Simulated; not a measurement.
**Two runs on Ni**

System: Ni (Im-3m, 1 atom in the cell).
Method of run A: DFT PBE, scalar-relativistic, plane waves, PAW, spin-polarised.

The structure derives from a Materials Project entry. Text and figures count atoms from 1; the logs count them from 0 in places.

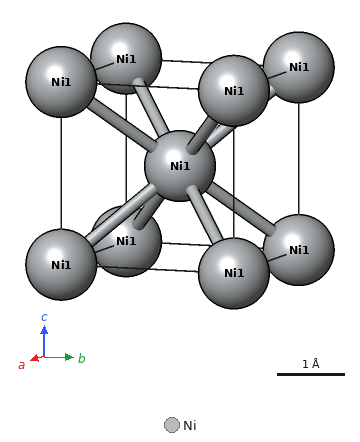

Figure 1. The input geometry (ball-and-stick view of the cell 2 times as large as that of the calculation, set on its symmetry axes, seen slightly off an axis; atoms are numbered from 1 in the order of the input). Near neighbours in the crystal (not all of them lie inside the picture): Ni has 8 Ni at 2.40 Å.

**The input, run A**
```yaml
crystal:
  lattice:
    - [-1.38371547, 1.38371547, 1.38371547]
    - [1.38371547, -1.38371547, 1.38371547]
    - [1.38371547, 1.38371547, -1.38371547]
  atoms:
    - { symbol: Ni, position: [0.0, 0.0, 0.0], spin: 2.0 }
magnetization:
  spin_polarized: true
basis:
  ecutwfc: 500
  fft_grid_basis: typed
kpoints:
  mp_grid: { grid: [18, 18, 18] }
hamiltonian:
  xc: pbe
  pseudopotentials: { kind: paw }
scf:
  occupations: { method: gaussian, width: 0.05 }
output:
  forces: true
  stress: true
  eigenvalues: true
  bader: true
  write_density: true
  volumetric_format: npy
  populations: true
  elf: true
```

Command:
```bash
dft run input.yaml --threads 2 --pin off --max-ram 4096MiB --backend cpu --events-out ev --progress --plain --runs-dir out
```

Hardware: 2 threads of Arm Neoverse N1, 98 GiB of memory available, shared host.

**Output, shortened to warnings, some set-up lines, iterations and results (run A)**
```
Basis set: ecut = 500 eV, 249 PW (Γ), exchange–correlation on 36×36×36 points (8 copies of the dense FFT grid, shifted against one another)
Symmetry: 48 space group operations
k-points: 195 of 5832
Initial density: superposition of atomic densities (chi_scale 0.1, normalization cell)
[...]
SCF iter   1: F=—  HF=-5838.916026 eV  |F-HF|=—  |Δ(HF+E_count)|=         —  Δρ=1.84e-1 (↑1.84e-1 ↓9.54e-2)  dr2=6.45e-1  dr2_m=1.85e0  M=0.898 μB ∫|m|=0.943 μB  β_m=0.30  …
SCF iter   2: F=—  HF=-5838.793371 eV  |F-HF|=—  |Δ(HF+E_count)|=   1.23e-1  Δρ=1.60e-1 (↑9.33e-2 ↓1.60e-1)  dr2=2.67e-1  dr2_m=1.54e0  M=0.712 μB ∫|m|=0.760 μB  β_m=0.52  …
SCF iter   3: F=—  HF=-5839.349265 eV  |F-HF|=—  |Δ(HF+E_count)|=   5.56e-1  Δρ=8.38e-2 (↑8.38e-2 ↓6.07e-2)  dr2=3.59e-2  dr2_m=5.03e-1  M=0.670 μB ∫|m|=0.724 μB  β_m=0.76  …
SCF iter   4: F=—  HF=-5839.629957 eV  |F-HF|=—  |Δ(HF+E_count)|=   2.81e-1  Δρ=2.67e-2 (↑2.67e-2 ↓5.22e-3)  dr2=4.97e-2  dr2_m=1.60e-2  M=0.564 μB ∫|m|=0.626 μB  β_m=0.75  …
SCF iter   5: F=—  HF=-5839.614669 eV  |F-HF|=—  |Δ(HF+E_count)|=   1.53e-2  Δρ=9.90e-3 (↑2.31e-3 ↓9.90e-3)  dr2=8.30e-3  dr2_m=1.78e-3  M=0.567 μB ∫|m|=0.630 μB  β_m=0.87  …
SCF iter   6: F=—  HF=-5839.614857 eV  |F-HF|=—  |Δ(HF+E_count)|=   1.89e-4  Δρ=8.88e-4 (↑8.88e-4 ↓2.35e-4)  dr2=4.75e-5  dr2_m=1.93e-5  M=0.565 μB ∫|m|=0.628 μB  β_m=0.94  …
SCF iter   7: F=—  HF=-5839.614864 eV  |F-HF|=—  |Δ(HF+E_count)|=   6.33e-6  Δρ=4.89e-4 (↑2.68e-4 ↓4.89e-4)  dr2=3.60e-6  dr2_m=1.37e-5  M=0.565 μB ∫|m|=0.628 μB  β_m=0.97  …
SCF iter   8: F=—  HF=-5839.614863 eV  |F-HF|=—  |Δ(HF+E_count)|=   6.58e-7  Δρ=6.87e-5 (↑6.87e-5 ↓1.58e-5)  dr2=2.71e-7  dr2_m=1.35e-7  M=0.565 μB ∫|m|=0.628 μB  β_m=0.98  …
SCF iter   9: F=—  HF=-5839.614863 eV  |F-HF|=—  |Δ(HF+E_count)|=   5.24e-8  Δρ=3.68e-5 (↑9.72e-6 ↓3.68e-5)  dr2=1.27e-7  dr2_m=2.19e-8  M=0.565 μB ∫|m|=0.628 μB  β_m=0.99  …
SCF iter  10: F=—  HF=-5839.614863 eV  |F-HF|=—  |Δ(HF+E_count)|=   7.83e-9  Δρ=3.54e-6 (↑2.80e-6 ↓3.54e-6)  dr2=2.61e-9  dr2_m=1.88e-11  M=0.565 μB ∫|m|=0.628 μB  β_m=0.86  …
SCF iter  11: F=-5839.614863 eV  HF=-5839.614863 eV  |F-HF|=3.00e-11  |Δ(HF+E_count)|=  4.91e-11  Δρ=4.21e-7 (↑3.57e-7 ↓4.21e-7)  dr2=3.56e-11  dr2_m=1.21e-13  M=0.565 μB …
SCF 1 converged in 11 iterations: F = -5839.614863 eV  dr2 = 3.56e-11
SCF converged after 11 iterations
Magnetization: 0.5651 μB (9.2826 up, 8.7174 down)
Absolute magnetization: 0.6282 μB (∫|ρ↑−ρ↓|, with the PAW one-centre terms)
Spin contamination: 0.0052 ħ² per cell (⟨S²⟩ above its minimum at these occupations)
Per-site moments (μB) at R_I (Å): [(0.5941753724893329, 0.9886245176193575)]
Free energy (F): -5839.614863 eV
Harris-Foulkes:  -5839.614863 eV  (|F-HF|=3.00e-11)
Internal energy: -5839.612931 eV  (E = F + TS)
E sigma→0 (E₀):  -5839.613897 eV
Entropy (-TS):   -0.001932 eV (-1.932 meV/atom)
Fermi energy:    18.641485 eV
--- Per-component energies (eV) ---
  E_band       = -273.159614
  E_kinetic    = 282.916225
  E_local      = -3395.913358  (includes V_loc(G=0)·N_el)
  E_nonlocal   = 636.854211
  E_hartree    = 1419.716890
  E_xc         = -84.980145
  E_vxc        = -109.596827  (∫ρ·V_xc dr)
  E_paw        = -1630.598458  (= ΣΔE_a)
  E_vpaw       = -526.853431  (= ΣTr[D̂ρ^β])
  E_aug_tail   = 0.000241  (compensation charges beyond the density's cutoff)
  E_ewald      = -3067.608538
  E_smearing   = -0.001932  (= −TS)
  E_closure    = -0.000000  (closes the sum)
  Σ components = -5839.614863   (vs F -5839.614863, Δ=0.00e0)
--- Forces (eV/Å), atoms counted from 1 ---
  atom   1  Ni     0.00000000     0.00000000     0.00000000
  max |Σ_I F_I| component: 7.40e-32 eV/Å
--- Stress (GPa, compression-positive) ---
        7.628390       0.000000      -0.000000
        0.000000       7.628390       0.000000
        0.000000       0.000000       7.628390
  P = ⅓ Tr σ = 7.6284 GPa (76.284 kbar)
--- Löwdin populations: 1 site ---
  site symbol       q [e]    m [muB]
     0     Ni     17.7799     0.5879
  spilling = 0.012229 (of n_electrons = 18.000000)
--- Bader charges: 1 site ---
  site symbol  charge [e]  shift [e]    m [muB]
     0     Ni      0.0000     0.0000     0.5651
  estimated error of the sums over rays = 1.3e-7 e
```

The input of run B differs as follows (lines with − go, lines with + come):
```diff
-    - { symbol: Ni, position: [0.0, 0.0, 0.0], spin: 2.0 }
+    - { symbol: Ni, position: [0.0, 0.0, 0.0], spin: 0.59 }
-  xc: pbe
+  xc: r2scan
-  elf: true
```

Predict how the results change.

The total energies belong to different methods, so their difference says nothing on which is more stable or more accurate. The net moment of the cell goes from 0.57 to 0.62 μB. The pressure goes from 7.63 to −0.40 GPa. The functional changes from PBE to r2SCAN. The SCF takes 15 iterations against 11. On the same kind of shared host run B took about 1.6 times as long.

**Output, shortened to warnings, some set-up lines, iterations and results (run B)**
```
Basis set: ecut = 500 eV, 249 PW (Γ), exchange–correlation on 72×72×72 points (64 copies of the dense FFT grid, shifted against one another)
Symmetry: 48 space group operations
k-points: 195 of 5832
Initial density: superposition of atomic densities (chi_scale 0.1, normalization cell)
[...]
SCF iter   1: F=—  HF=-5844.160274 eV  |F-HF|=—  |Δ(HF+E_count)|=         —  Δρ=5.64e-2 (↑1.52e-2 ↓5.64e-2)  dr2=1.77e-1  dr2_τ=5.01e-3  dr2_m=1.02e-1  M=0.671 μB ∫|m|=0.712 …
SCF iter   2: F=—  HF=-5844.138390 eV  |F-HF|=—  |Δ(HF+E_count)|=         —  Δρ=2.95e-2 (↑2.95e-2 ↓1.23e-2)  dr2=5.73e-2  dr2_τ=5.14e-4  dr2_m=1.47e-2  M=0.708 μB ∫|m|=0.794 …
SCF iter   3: F=—  HF=-5844.535235 eV  |F-HF|=—  |Δ(HF+E_count)|=   3.97e-1  Δρ=1.18e-2 (↑1.06e-2 ↓1.18e-2)  dr2=1.76e-2  dr2_τ=2.43e-4  dr2_m=3.90e-4  M=0.696 μB ∫|m|=0.801 …
SCF iter   4: F=—  HF=-5844.905406 eV  |F-HF|=—  |Δ(HF+E_count)|=   3.70e-1  Δρ=1.29e-2 (↑8.13e-3 ↓1.29e-2)  dr2=2.25e-2  dr2_τ=9.28e-5  dr2_m=6.35e-4  M=0.673 μB ∫|m|=0.794 …
SCF iter   5: F=—  HF=-5844.603289 eV  |F-HF|=—  |Δ(HF+E_count)|=   3.02e-1  Δρ=1.73e-2 (↑1.24e-2 ↓1.73e-2)  dr2=4.19e-2  dr2_τ=1.43e-4  dr2_m=7.71e-4  M=0.692 μB ∫|m|=0.805 …
[... 6 lines ...]
SCF iter  12: F=—  HF=-5845.172061 eV  |F-HF|=—  |Δ(HF+E_count)|=   3.19e-6  Δρ=3.52e-5 (↑9.27e-6 ↓3.52e-5)  dr2=5.66e-8  dr2_τ=8.72e-10  dr2_m=3.40e-8  M=0.624 μB ∫|m|=0.754 …
SCF iter  13: F=—  HF=-5845.172066 eV  |F-HF|=—  |Δ(HF+E_count)|=   4.66e-6  Δρ=2.04e-5 (↑3.88e-6 ↓2.04e-5)  dr2=3.21e-8  dr2_τ=1.55e-10  dr2_m=8.76e-9  M=0.624 μB ∫|m|=0.754 …
SCF iter  14: F=—  HF=-5845.172068 eV  |F-HF|=—  |Δ(HF+E_count)|=   1.45e-6  Δρ=8.54e-6 (↑8.54e-6 ↓5.34e-6)  dr2=1.11e-8  dr2_τ=2.44e-11  dr2_m=2.71e-10  M=0.624 μB …
SCF iter  15: F=-5845.172068 eV  HF=-5845.172068 eV  |F-HF|=1.70e-9  |Δ(HF+E_count)|=   2.03e-8  Δρ=2.76e-6 (↑2.76e-6 ↓2.75e-6)  dr2=1.80e-9  dr2_τ=1.24e-12  dr2_m=7.34e-13  …
SCF 1 converged in 15 iterations: F = -5845.172068 eV  dr2 = 1.80e-9
this state was not tested for a lower state beside it, because the mixer in use, unlike msr1, does not test its closes by its own steps (another_mixer; see scf.mixing.algorithm and scf.lower_state_search)
SCF converged after 15 iterations
Magnetization: 0.6242 μB (9.3121 up, 8.6879 down)
Absolute magnetization: 0.7553 μB (∫|ρ↑−ρ↓|, with the PAW one-centre terms)
Spin contamination: 0.0155 ħ² per cell (⟨S²⟩ above its minimum at these occupations)
Per-site moments (μB) at R_I (Å): [(0.6813170374393942, 0.9886245176193575)]
Free energy (F): -5845.172068 eV
Harris-Foulkes:  -5845.172068 eV  (|F-HF|=1.70e-9)
Internal energy: -5845.171035 eV  (E = F + TS)
E sigma→0 (E₀):  -5845.171551 eV
Entropy (-TS):   -0.001033 eV (-1.033 meV/atom)
Fermi energy:    18.504385 eV
--- Per-component energies (eV) ---
  E_band       = -298.824944
  E_kinetic    = 282.604724
  E_local      = -3402.615154  (includes V_loc(G=0)·N_el)
  E_nonlocal   = 641.625617
  E_hartree    = 1425.046208
  E_xc         = -78.749277
  E_vxc        = -116.892982  (∫ρ·V_xc dr)
  E_paw        = -1645.174789  (= ΣΔE_a)
  E_vpaw       = -562.299449  (= ΣTr[D̂ρ^β])
  E_aug_tail   = 0.000242  (compensation charges beyond the density's cutoff)
  E_vtau       = 8.656378  (kinetic-family band-sum trace: ∫τ·v_τ [+ j·A + Jᵃ·Aᵃ] dr)
  E_ewald      = -3067.608538
  E_core_change = -0.300069  (= ΣΔE_core)
  E_smearing   = -0.001033  (= −TS)
  E_closure    = -0.000000  (closes the sum)
  Σ components = -5845.172068   (vs F -5845.172068, Δ=0.00e0)
--- Forces (eV/Å), atoms counted from 1 ---
  atom   1  Ni     0.00000000     0.00000000     0.00000000
  max |Σ_I F_I| component: 7.40e-32 eV/Å
--- Stress (GPa, compression-positive) ---
       -0.403024      -0.000000       0.000000
        0.000000      -0.403024       0.000000
       -0.000000      -0.000000      -0.403024
  P = ⅓ Tr σ = -0.4030 GPa (-4.030 kbar)
--- Löwdin populations: 1 site ---
  site symbol       q [e]    m [muB]
     0     Ni     17.7795     0.6660
  spilling = 0.012252 (of n_electrons = 18.000000)
--- Bader charges: 1 site ---
  site symbol  charge [e]  shift [e]    m [muB]
     0     Ni      0.0000     0.0000     0.6242
  estimated error of the sums over rays = 1.2e-7 e
```

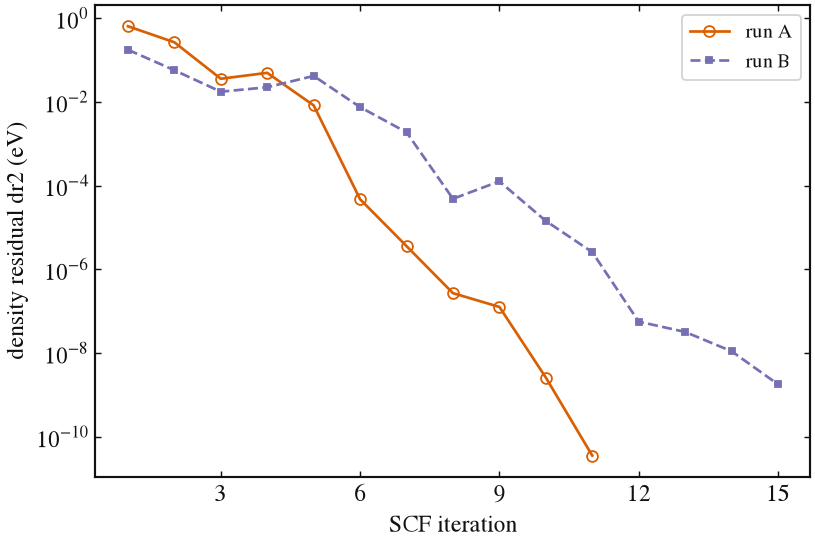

Figure 2. Convergence of the two runs: density residual dr2 against the SCF iteration. Run A takes 11 iterations in all, and run B takes 15.

**The two runs side by side**

| quantity | run A | run B |
| --- | --- | --- |
| outcome | converged | converged |
| free energy per atom (eV) | −5839.6149 | −5845.1721 |
| energy per atom, smearing taken to zero (eV) | −5839.6139 | −5845.1716 |
| gap on the mesh (eV) | 0.00 | 0.00 |
| net moment of the cell (μB) | 0.57 | 0.62 |
| absolute moment of the cell (μB) | 0.63 | 0.76 |
| pressure (GPa) | 7.63 | −0.40 |
| largest force (eV/Å) | 0.000 | 0.000 |
| SCF iterations | 11 | 15 |
| irreducible k-points | 195 | 195 |
| plane waves at Γ | 249 | 249 |
| wall time (shared host) | 15 s | 23 s |

For run A: The cell is under a pressure of 7.6 GPa at this level, so it is not at its volume of zero pressure. For run B: Warnings: no lower state was ruled out.
